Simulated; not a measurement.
Read the following structure.

```
CELL_PARAMETERS angstrom
3.51509 0.00000 0.00000
0.00000 3.51509 0.00000
0.00000 0.00000 3.51509
ATOMIC_POSITIONS crystal
Li 0.50000 0.50000 0.50000
Pb 0.00000 0.00000 0.00000
```

**Interpret the file: composition, symmetry and coordination.**

The stoichiometry is LiPb. The symmetry is that of Pm-3m (No. 221), on a primitive cubic lattice. Prototype: caesium chloride (CsCl, B2) type. Cell content 1 Li, 1 Pb; Z = 1. Each Li atom is coordinated by eight Pb in a cubic arrangement at 3.04 Å. Around each Pb lie eight Li in a cubic arrangement at 3.04 Å. The bonds build a three-dimensional framework.

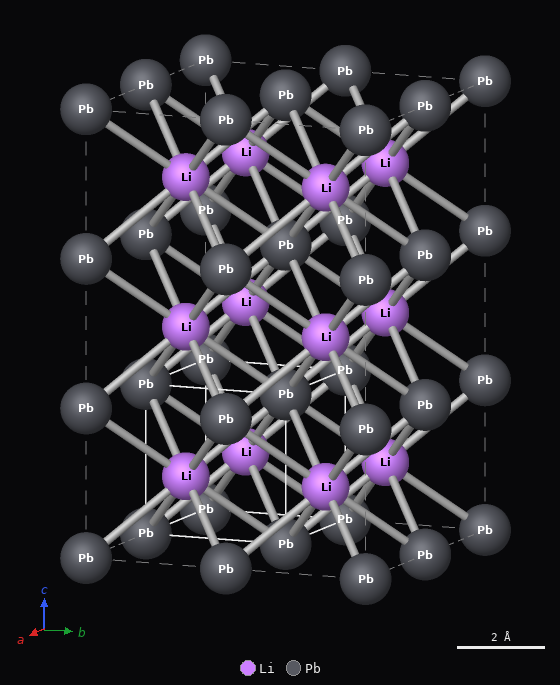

A ball-and-stick rendering, viewed slightly off an axis. The drawing covers 2×2×3 cells, and the solid lines enclose one conventional unit cell. Colours: lithium purple, lead dark grey.

The model was built from a structure based on an entry of the Crystallography Open Database. Earlier steps of the study may have refined or changed the cell and positions. A calculation with the program used it as input.

The PBEsol single point behind this (2 atoms in its input) needed 3.5 s on 2 threads of Arm Neoverse V1, with a peak memory of 0.36 GiB. Launch command: `dft run input.yaml --threads 2 --pin off --max-ram 5632MiB --backend cpu --events-out ev --progress --plain --runs-dir out`. The host was shared, so the time is rough. The program was a development build.
